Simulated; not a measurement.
Input file:

```
crystal:
  lattice:
    - [4.734202282, 0.0, 0.0]
    - [-2.367101141, 4.5277031494, 0.0]
    - [0.0, 0.0, 23.5145186781]
  atoms:
    - { symbol: Ru, position: [0.2347241705, 0.1361150076, 0.3614788002] }
    - { symbol: Ru, position: [0.1286138387, 0.5905610107, 0.3891830402] }
    - { symbol: Ru, position: [0.6891701735, 0.0450070137, 0.4168872801] }
    - { symbol: Ru, position: [0.5830598417, 0.4994530168, 0.4445915201] }
    - { symbol: Ru, position: [0.1436161766, 0.9538990198, 0.47229576] }
    - { symbol: Ru, position: [0.0375058448, 0.4083450229, 0.5] }
    - { symbol: Ru, position: [0.5980621796, 0.8627910259, 0.52770424] }
    - { symbol: Ru, position: [0.4919518478, 0.317237029, 0.5554084799] }
    - { symbol: Ru, position: [0.0525081827, 0.771683032, 0.5831127199] }
    - { symbol: Ru, position: [0.9463978509, 0.2261290351, 0.6108169598] }
    - { symbol: Ru, position: [0.5069541857, 0.6805750381, 0.6385211998] }
basis:
  ecutwfc: 420
kpoints:
  mp_grid: { grid: [7, 7, 1] }
hamiltonian:
  xc: rpbe
scf:
  occupations: { method: gaussian, width: 0.1 }
output:
  forces: true
  eigenvalues: true
  write_density: true
  write_potential: true
  elf: true
  volumetric_format: npy
relax:
  adjacent_minimum: "off"
  f_tol: 0.03
  max_steps: 70
  constraints: [{ sites: [0, 1, 2, 3, 4] }]
efield:
  axis: 3
  dipole_correction: true
```

Launched as:

```sh
dft run input.yaml --threads 2 --pin off --max-ram 5120MiB --backend cpu --events-out ev --progress --plain --runs-dir out
```

The fields are those of the run's last geometry, not of the input's.

Relaxed with some atoms or directions held in place (force components of up to 1.7 eV/Å remain); computed without spin polarisation.

Level of theory: DFT RPBE, scalar-relativistic, plane waves, PAW.

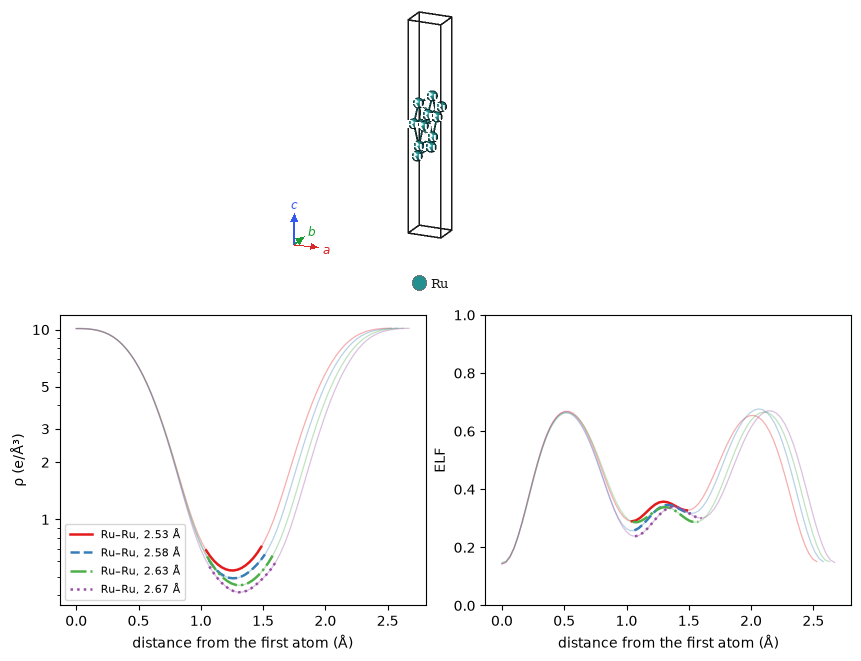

Ru (slab). Valence charge density (pseudo) and ELF along straight lines between neighbouring atoms. Thin, pale parts lie inside the atomic spheres. The structure is drawn too.

Core electrons are frozen (PAW), and the valence fields are smoothed inside the atomic spheres.

**What can be read from the curves?**

Ru–Ru (2.53 Å): ρ is about 0.54 e/Å³ halfway; the ELF is about 0.35 at the midpoint.
Ru–Ru (2.58 Å): ρ is about 0.49 e/Å³ halfway; the ELF is about 0.35 at the midpoint.
Ru–Ru (2.63 Å): ρ is about 0.45 e/Å³ halfway; the ELF is about 0.35 at the midpoint.
Ru–Ru (2.67 Å): ρ at the midpoint is about 0.41 e/Å³; the ELF is about 0.35 at the midpoint.

A run of the RPBE relaxation behind this (11 atoms in its input) needed 6 min on 2 threads of Intel Xeon at 2.7 GHz, with a peak memory of 1.5 GiB. The host was shared, and the program was a development build.
